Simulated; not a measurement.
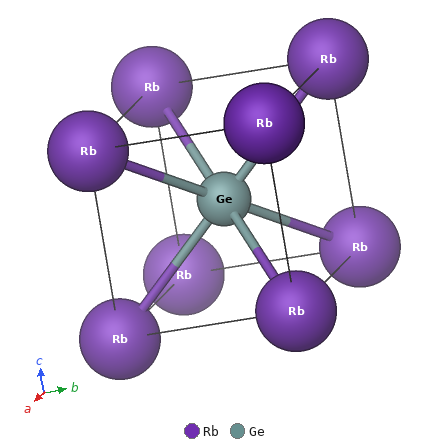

System: RbGe, space group Fm-3m (No. 225). The picture shows the cell.

The given structure:
```
CELL_PARAMETERS angstrom
0.00000 3.59307 3.59307
3.59307 0.00000 3.59307
3.59307 3.59307 0.00000
ATOMIC_POSITIONS crystal
Rb 0.00000 0.00000 0.00000
Ge 0.50000 0.50000 0.50000
```

Calculation: several magnetic starts of one crystal ranked at fixed atoms, signs over the magnetic atoms (u up, d down), a propagation vector with a half doubling the cell with reversed moments; plane-wave DFT of a periodic cell. Level: r2SCAN.

- cell charge: 0 e
- exact exchange fraction: 0
- dispersion correction: none
- potentials: PAW default
- wave cutoff: 500 eV
- k mesh: 10x10x10
- k shift: none
- occupation rule: Gaussian
- occupation width: 0.1 eV

The k mesh is that of the cell as given; doubled cells use half as many points along the doubled vectors; key: 1 = non-magnetic; 2 = ferromagnetic; 3 = antiferromagnetic doubled q=(0 1/2 1/2).

Describe the result: the energy above the lowest of each magnetic start.

Among these starts the lowest is no. 3; the next, no. 2, is 104 meV/atom higher.

```json
{"magnetic start": "no. 1", "energy above the lowest (meV/atom)": "346", "largest site moment (μB)": "0.000", "final order": "non-magnetic"}
{"magnetic start": "no. 2", "energy above the lowest (meV/atom)": "104", "largest site moment (μB)": "1.759", "final order": "ferromagnetic"}
{"magnetic start": "no. 3", "energy above the lowest (meV/atom)": "0", "largest site moment (μB)": "1.636", "final order": "antiferromagnetic"}
```

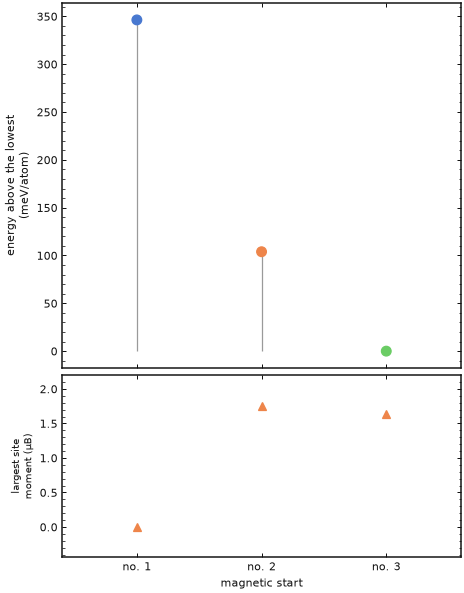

Caveats: not tested for a lower state; the state may not be the lowest.

Timing: 3 timed runs behind this (r2SCAN single point; inputs of 2 to 4 atoms) took 20 s to 3.3 min of wall time each, on one thread of Arm Neoverse N1. Launch command: `dft run input.yaml --threads 1 --pin off --max-ram 2560MiB --backend cpu --events-out ev --progress --plain --runs-dir out`. The hosts were shared, so the times are rough. The program was a development build.
